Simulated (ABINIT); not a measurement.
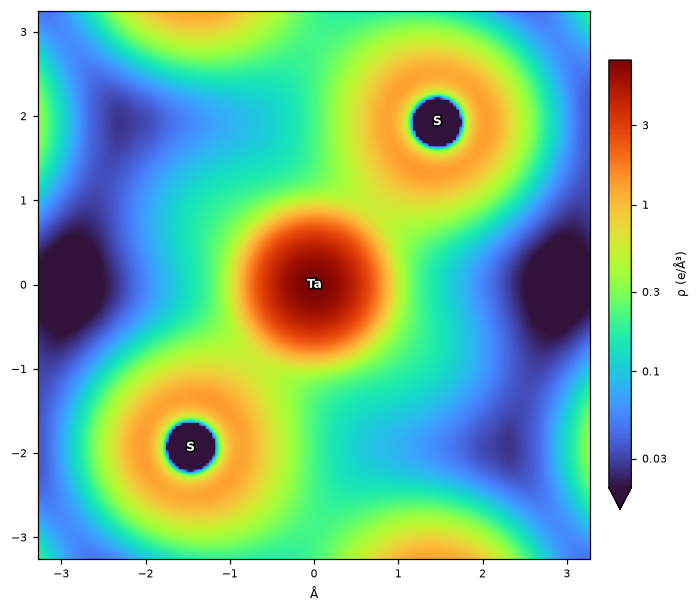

TaS2. Valence pseudo-density on the (110) plane of the conventional cell.

Space group P-3m1; not relaxed (largest force 1.3 eV/Å); computed pressure about 11 GPa in this cell.

Theory: ABINIT 10.8.3, ABINIT Kohn-Sham DFT of a periodic cell, revPBE, JTH PAW PBE v2.0.

Core electrons are frozen (PAW), and the valence fields are smoothed inside the atomic spheres.

Question: What does the map show?

Answer: The section cuts through Ta and S sites.
Ta–S (2.43 Å): the density is about 0.56 e/Å³ at the midpoint.
Between the atoms the lowest density in this plane is 0.01 e/Å³.

The revPBE band structure behind this (3 atoms in its input) took 97 s (wall time) on one thread of Arm Neoverse V2. Launch command: `abinit run.abi > log 2>&1`. The host was shared with other jobs.
